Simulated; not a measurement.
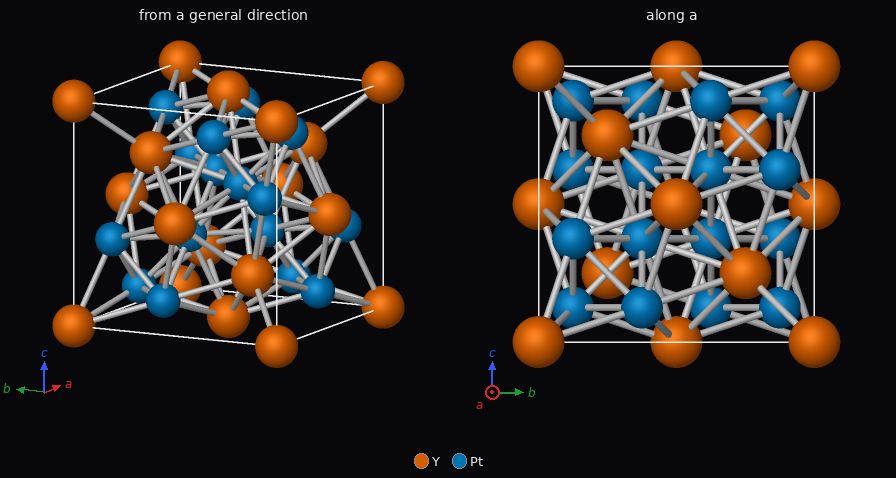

Structure drawing (ball-and-stick), viewed from a general direction and along the a axis. The parallelepiped is the conventional unit cell.

Question: What is the chemical formula?

Answer: YPt2. The cell holds 8 Y, 16 Pt, counting shared atoms by their share.

Question: State the space group and its number.

Answer: Fd-3m (No. 227), with Y on 8a and Pt on 16d.

Question: What is Pt bonded to?

Answer: Each Pt has six Y and six Pt.

Its origin is a structure as deposited in the Crystallography Open Database. Earlier steps of the study may have refined or changed the cell and positions. It was run through an electronic-structure code as a DFT input.

A run of the PBEsol single point behind this (6 atoms in its input) took 2.5 s of wall time on one thread of Arm Neoverse V2, with a peak memory of 0.37 GiB. The host was shared with other jobs. The program was a development build.
